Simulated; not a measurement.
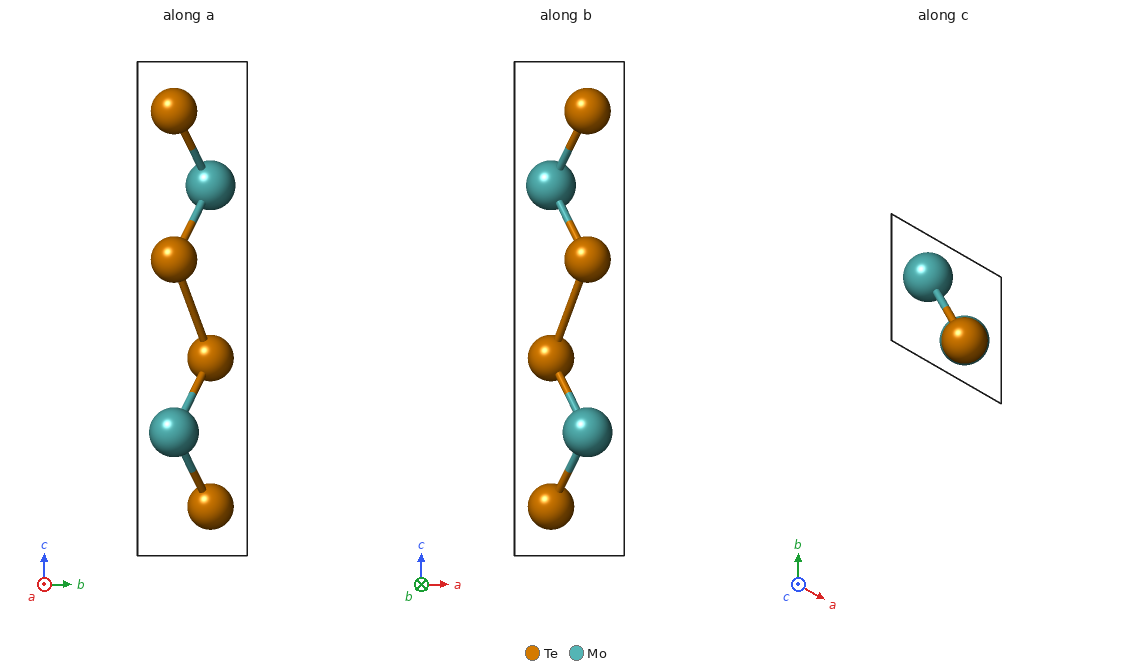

A ball-and-stick rendering, viewed along the a axis, along the b axis and along the c axis. Atoms at the boundary of the conventional unit cell (the box) are drawn once for each face, edge or corner they touch.

Determine the stoichiometry.

Answer. Te$_{2}$Mo. The cell holds 4 Te, 2 Mo, counting shared atoms by their share.

Lattice type?

Answer. Primitive hexagonal.

Determine the space group.

Answer. P6_3/mmc (No. 194), with Te on 4f and Mo on 2d.

Structure type?

Answer. 2H molybdenite (MoS₂) type.

Provenance: a structure listed in the Materials Project. It was relaxed with DFT PBE+D3(BJ), scalar-relativistic, plane waves, PAW under a constraint or pressure on the cell, so some stress remains.

At this level of theory the cell isn't at rest (compressed, at 40 GPa), so its distances can differ from those at equilibrium, the more so the softer the solid.

Time and hardware: the run behind this (6 atoms in its input) needed 61 s (wall time) on one thread of Intel Xeon 6975P-C (Granite Rapids), with a peak memory of 0.59 GiB. The host was shared with other jobs. The program was a development build.
